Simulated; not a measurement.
System: ZrH, space group P4_2/mmc (No. 131).

Starting cell:
```xyz
4
Lattice="3.1421 0.0000 0.0000 0.0000 3.1421 0.0000 0.0000 0.0000 4.9577" Properties=species:S:1:pos:R:3 pbc="T T T"
Zr    0.0000    1.5710    0.0000
Zr    1.5710    0.0000    2.4789
H     0.0000    0.0000    3.7183
H     0.0000    0.0000    1.2394
```

Calculation: harmonic phonon frequencies at the zone centre with atoms at rest in the given cell, without the long-range term of polar modes, the three translations left out, imaginary frequencies are negative; plane waves with PAW datasets, Γ-centred k mesh. Level: PBEsol, no spin polarisation.

wave cutoff 420 eV; k mesh 14×14×8; occupations Fermi–Dirac; smearing width 0.15 eV; pressure 5 GPa; phonon method linear response.

Predict the zone-centre optical phonon frequencies (the three acoustic modes are left out).

No frequency is imaginary, so the structure is stable to these displacements (zone-boundary modes weren't tested here). The highest mode lies at 1413.1 cm⁻¹. The optical modes lie at 147.0 (×2), 206.2, 1250.8 (×2), 1318.8 (×2), 1319.2, 1413.1 cm⁻¹.

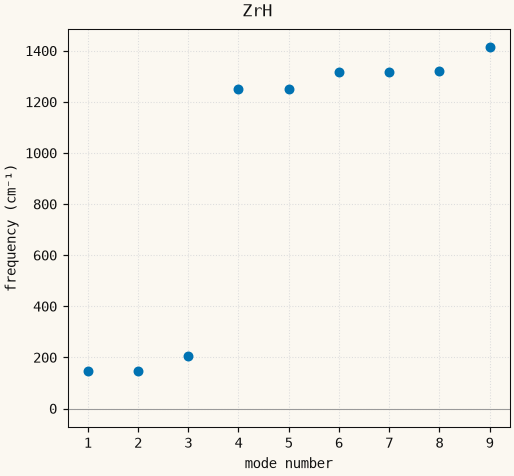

Caveats: metal sensitive to the k mesh.

The PBEsol phonon run behind this took 2 min of wall time on one thread of Arm Neoverse V2, with a peak memory of 1.2 GiB. The command was `dft run input.yaml --threads 1 --pin off --max-ram 3072MiB --backend cpu --events-out ev --progress --plain --runs-dir out`. The host was shared, so the time is rough. The program was a development build.
